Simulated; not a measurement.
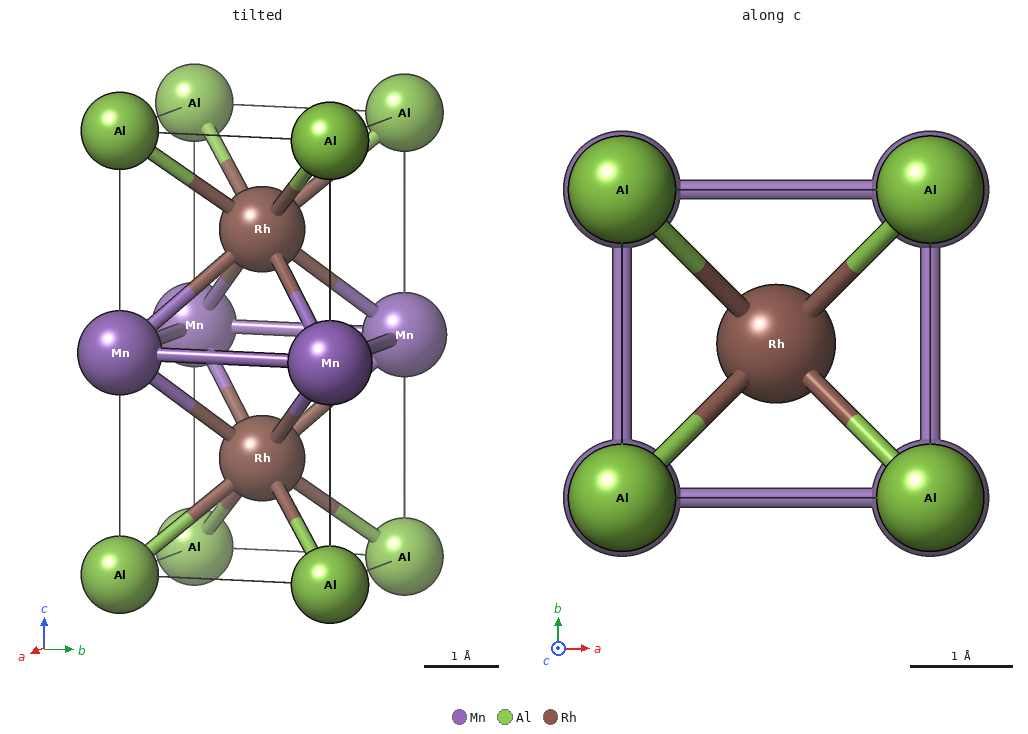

We look at a ball-and-stick model of the crystal slightly off an axis and along the c axis. One conventional unit cell is framed, with atoms on its boundary repeated.

Treated as bonds: Al–Rh up to 2.91 Å, Mn–Mn up to 3.04 Å, Mn–Rh up to 2.97 Å, Rh–Rh up to 3.03 Å (cut-off distances).

Q: Which compound is drawn?

A: MnAlRh2. The cell holds 1 Mn, 1 Al, 2 Rh, counting shared atoms by their share.

Q: Give the crystal system and centring.

A: Primitive tetragonal.

Q: Which space group does it belong to?

A: P4/mmm (No. 123), with Mn on 1b, Al on 1a and Rh on 2h.

The structure comes from a structure listed in the Materials Project. Earlier steps of the study may have refined or changed the cell and positions. A calculation with the program used it as input.

The PBE single point behind this (4 atoms in its input) needed 1.7 min (wall time) on one thread of Arm Neoverse V1, with a peak memory of 0.69 GiB. The host was shared, so the time is rough. The program was a development build.
